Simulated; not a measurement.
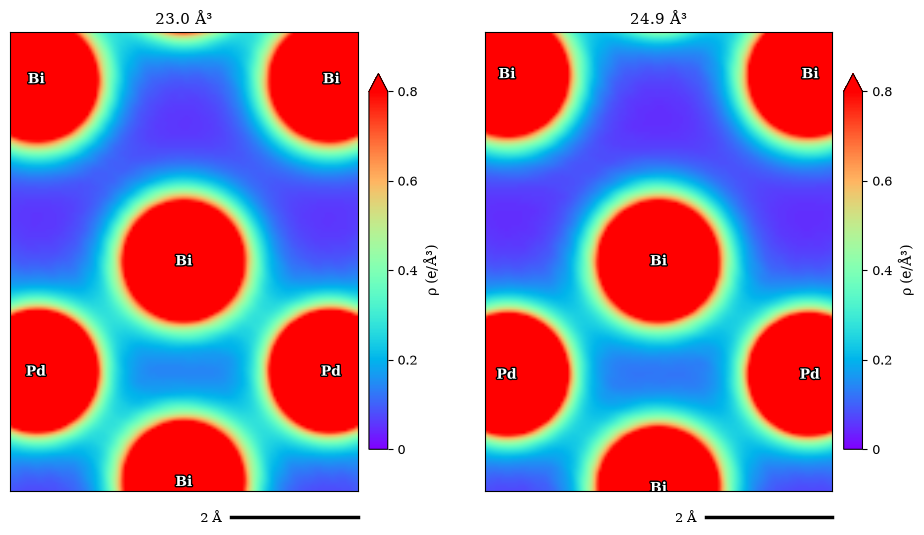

Bi₂Pd. The valence electron density of cells scaled evenly to different volumes (given per atom above each panel), on the (001) plane of each (indices in the axes of the cell below), at one length scale and on one colour scale.

All numbers below come from Kohn-Sham DFT of a periodic cell, PBEsol, built-in PAW.

The largest cell:

```
CELL_PARAMETERS angstrom
-3.38427 3.38427 0.00000
1.69213 -1.69213 6.53449
0.00000 3.38427 0.00000
ATOMIC_POSITIONS crystal
Bi 0.63700 0.27400 0.00000
Bi 0.36300 0.72600 0.00000
Pd 0.00000 0.00000 0.00000
```

| volume (Å³/atom) | Bi–Pd contact in the plane (Å) | ρ at its midpoint (e/Å³) | pressure (GPa) | 
| --- | --- | --- | --- |
| 22.99 | 2.908 | 0.276 | 4.8 | 
| 23.48 | 2.929 | ? | ? | 
| 24.95 | 2.989 | 0.244 | −2.9 | 

Q: What values belong in the row with question marks?

A: Over the known rows ln ρ falls by 1.52 per Å of Bi–Pd distance (the line through the two), which gives 0.267 e/Å³ at 2.929 Å; the calculation gives 0.268 e/Å³. For the pressure, a straight line in volume between the neighbouring rows gives 2.9 GPa; the calculation gives 2.5, lower because pressure rises ever faster on compression.

Time and hardware: 3 timed runs behind this (PBEsol single point; inputs of 3 atoms) took 9.2 to 9.7 s of wall time each, on 2 threads of Arm Neoverse V2. Launch command: `dft run input.yaml --threads 2 --pin off --max-ram 5632MiB --backend cpu --events-out ev --progress --plain --runs-dir out`. The hosts were shared with other jobs. The program was a development build.
